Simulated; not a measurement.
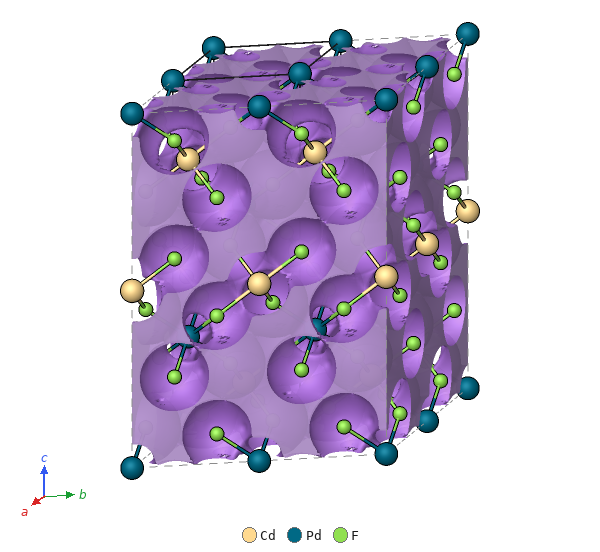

The purple surface encloses the points that the centre of a probe sphere of radius 0.20 Å can occupy in CdPdF6 (R-3), computed on a grid of about 0.14 Å (2×2×1 cells shown, view slightly off an axis; pale faces close the region where the box cuts it).

Hard-sphere model; Shannon crystal radii (six-coordinate where tabulated): Cd 1.09 Å, Pd 0.76 Å, F 1.19 Å.

The cell is taken from a calculation's input that goes back to an entry of the Crystallography Open Database (an earlier step may have relaxed or displaced it).

Space group R-3:H (No. 148). a = 5.080 Å, b = 5.080 Å, c = 14.390 Å, α = 90.00°, β = 90.00°, γ = 120.00°
```tsv
atom	site	symmetry	x	y	z
Cd	3b	-3.	0.3333	0.6667	0.1667
Pd	3a	-3.	0.0000	0.0000	0.0000
F	18f	1	0.9997	0.3333	0.2503
```

Is the space open to the probe made of pockets or channels?

Answer. Where they connect, they form a three-dimensional network.

What share of the cell can the probe's centre reach?

Answer. About 30 % of the volume (96 Å³ of 321.6 Å³).

Give the largest included and the largest free sphere.

Answer. The largest sphere that fits anywhere has a diameter of 1.77 Å; the largest that can travel through the crystal, about 1.0 Å.

How does the connectivity change as the probe shrinks?

Answer. Below a radius of about 0.50 Å the space forms a three-dimensional network. These are grid estimates, good to about 0.05 Å.

The PBEsol single point behind this (16 atoms in its input) took 2.1 s of wall time on 4 threads (processor not recorded). The command was `dft run input.yaml --threads 4 --pin off --max-ram 5120MiB --backend cpu --events-out ev --progress --plain --runs-dir out`. The program was a development build.
